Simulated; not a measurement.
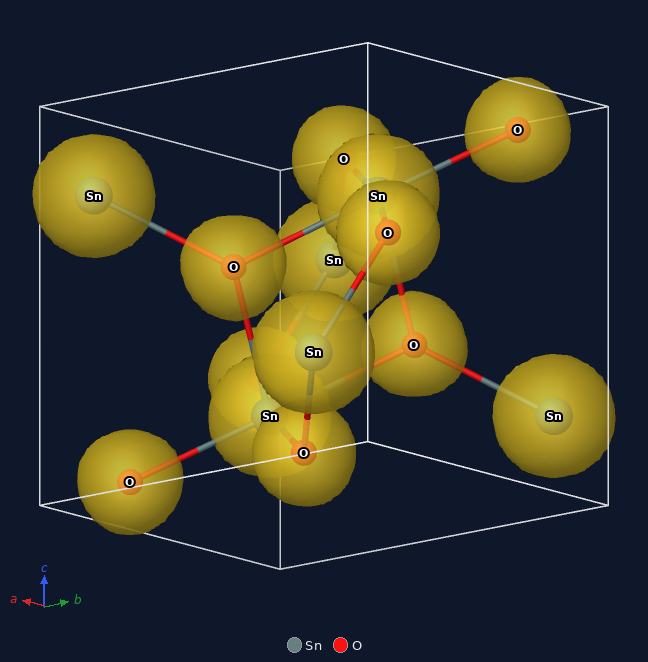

SnO$_{2}$. Isosurface of the valence pseudo-density at 1.5 e/Å³ (yellow), seen at an oblique angle. Sticks mark near contacts.

Space group Pbcn; a cell that goes back to a database of computed crystals (as listed there, or changed since), not necessarily the ambient phase; not relaxed (largest force 0.5 eV/Å); computed pressure about 32 GPa in this cell; PAW files of the earlier set (soft_1).

Level of theory: DFT PBE, scalar-relativistic, plane waves, PAW.

```
Sn O
1.0
     4.65228    0.00000    0.00000
     0.00000    5.43352    0.00000
     0.00000    0.00000    5.15258
Sn O
4 8
Direct
  0.50000 0.66517 0.75000
  0.00000 0.83483 0.25000
  0.50000 0.33483 0.25000
  0.00000 0.16517 0.75000
  0.73012 0.60706 0.07817
  0.23012 0.89294 0.92183
  0.76988 0.89294 0.57817
  0.26988 0.60706 0.42183
  0.73012 0.39294 0.57817
  0.23012 0.10706 0.42183
  0.76988 0.10706 0.07817
  0.26988 0.39294 0.92183
```

> What does this surface tell about the bonding?

At this value the density breaks into separate islands; it holds about 65 % of the electrons treated as valence (semicore included). It bridges none of the near contacts. It is pinched off along the shortest Sn–O (1.97 Å) and Sn–O (2.03 Å) contacts. On the grid the lowest density along these lines, outside the cores, is 0.76 e/Å³ (Sn–O, 1.97 Å) and 0.68 e/Å³ (Sn–O, 2.03 Å).

Run time: a run of the PBE single point behind this (12 atoms in its input) took 11 s of wall time on 4 threads of Intel Xeon Platinum 8488C (Sapphire Rapids), with a peak memory of 0.93 GiB. Command: `dft run input.yaml --threads 4 --pin off --max-ram 8192MiB --backend cpu --events-out ev --progress --plain --runs-dir out`. The host was shared, and the program was a development build.
